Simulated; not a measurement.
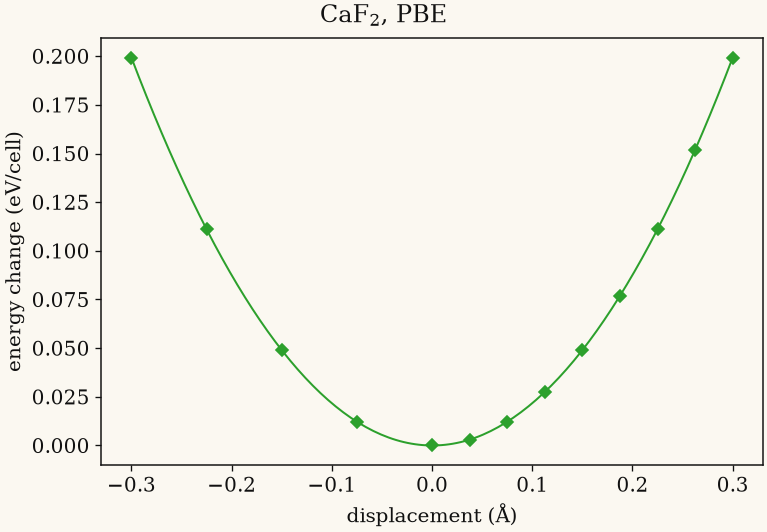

The picture above shows the energy change against displacement for CaF₂, space group Fm-3m (No. 225).

Cell as given: a = 3.863 Å, b = 3.863 Å, c = 3.863 Å, α = 60.00°, β = 60.00°, γ = 60.00°; 3 atoms.

Computed with an electronic-structure code: all atoms of one element of a crystal moved along a line, all else fixed, by plane-wave density functional theory with PAW datasets, free energies less that of the undisturbed cell; scalar-relativistic. Level: PBE, no spin polarisation.

```tsv
setting	value
wave cutoff	420 eV
k mesh	8×8×8
occupations	Gaussian
smearing width	0.05 eV
k shift	(0, 0, 0) (mesh steps)
start	as given
moved element	F
direction	(0, 0, 1) (Cartesian unit vector)
```

The points at displacement −0.225, −0.075, 0.15 and 0.3 follow from computed ones by symmetry.

Give the values behind the plot as a table.

```
displacement (Å)  energy change (eV/cell)
         -0.3000                   0.1993
         -0.2250                   0.1111
         -0.1500                   0.0490
         -0.0750                   0.0122
          0.0000                   0.0000
          0.0375                   0.0030
          0.0750                   0.0122
          0.1125                   0.0275
          0.1500                   0.0490
          0.1875                   0.0769
          0.2250                   0.1111
          0.2625                   0.1519
          0.3000                   0.1993
```

Limits of the calculation: reference crystal is not relaxed.

Run times: 9 of the runs behind this (PBE single point; inputs of 3 atoms) took 1.5 to 4.8 s of wall time each (median 3.4 s), on one thread of Arm Neoverse V1. Launch command: `dft run input.yaml --threads 1 --pin off --max-ram 2560MiB --backend cpu --events-out ev --progress --plain --runs-dir out`. The hosts were shared, and the program was a development build.
